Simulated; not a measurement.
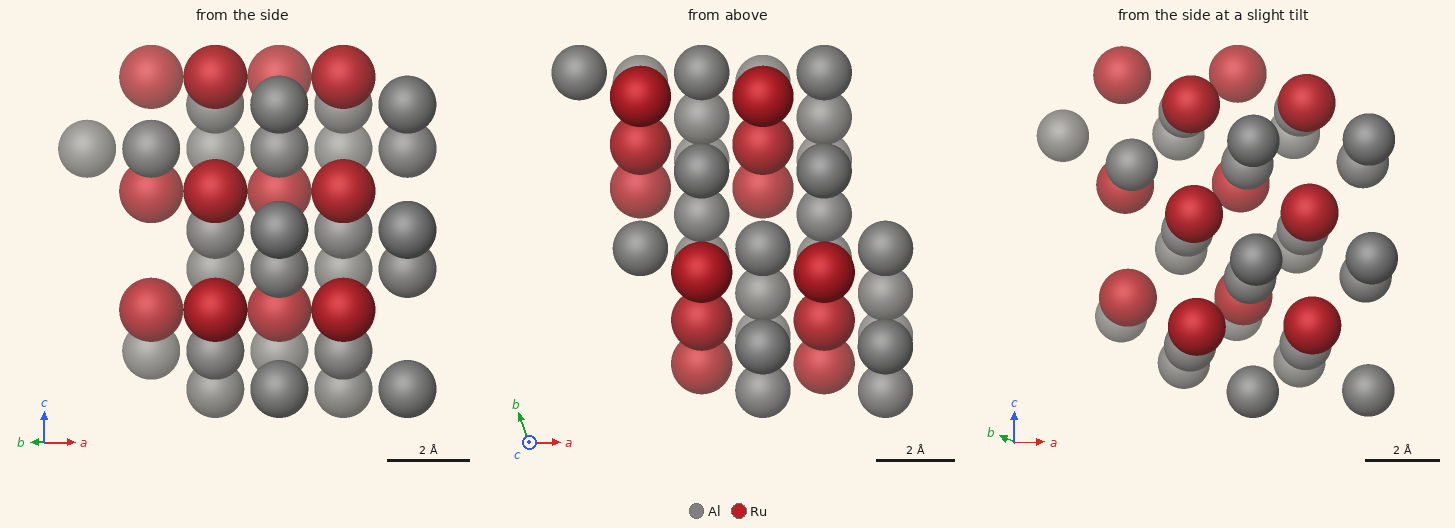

A spheres-only picture of a periodic slab, seen from the side, from above and from the side at a slight tilt. The surface normal points up in side views; the vacuum is left out. 1×2 cells are drawn in the plane, with atoms at the edges repeated.

The cell holds 12 Al, 6 Ru. The slab was cut from bulk Al2Ru (I4/mmm).

Question: With which atoms do the two faces end?

Answer: The top face ends in Ru, the bottom face in Al. The faces differ, so the slab can carry a dipole.

Question: Give the thickness from the bottom atom to the top atom.

Answer: About 8 Å from the lowest to the highest atom.

Question: How are the atomic planes stacked?

Answer: Nine planes: Ru / Al / Al / Ru / Al / Al / Ru / Al / Al.

Question: What facet is shown?

Answer: (1 0 1).

Level of theory: DFT PBE, scalar-relativistic, plane waves, PAW. Settings were 420 eV cutoff, a 5×7×1 grid in reciprocal space, Gaussian smearing of 0.1 eV, no spin polarisation.

Question: How much energy takes an electron from the Fermi level to the vacuum on each side?

Answer: 4.07 eV at the top and 4.25 eV at the bottom.

Origin of the cell: a structure listed in the Materials Project, from which, or from its relaxed cell, a slab was cut. The atoms were relaxed in a fixed cell with the program, DFT PBE, scalar-relativistic, plane waves, PAW, but for eight held in place.

Run time: a run of the PBE relaxation behind this (18 atoms in its input) needed 5.7 min on 2 threads of Intel Xeon at 2.7 GHz, with a peak memory of 1.6 GiB. The command was `dft run input.yaml --threads 2 --pin off --max-ram 5120MiB --backend cpu --events-out ev --progress --plain --runs-dir out`. The host was shared with other jobs. The program was a development build.
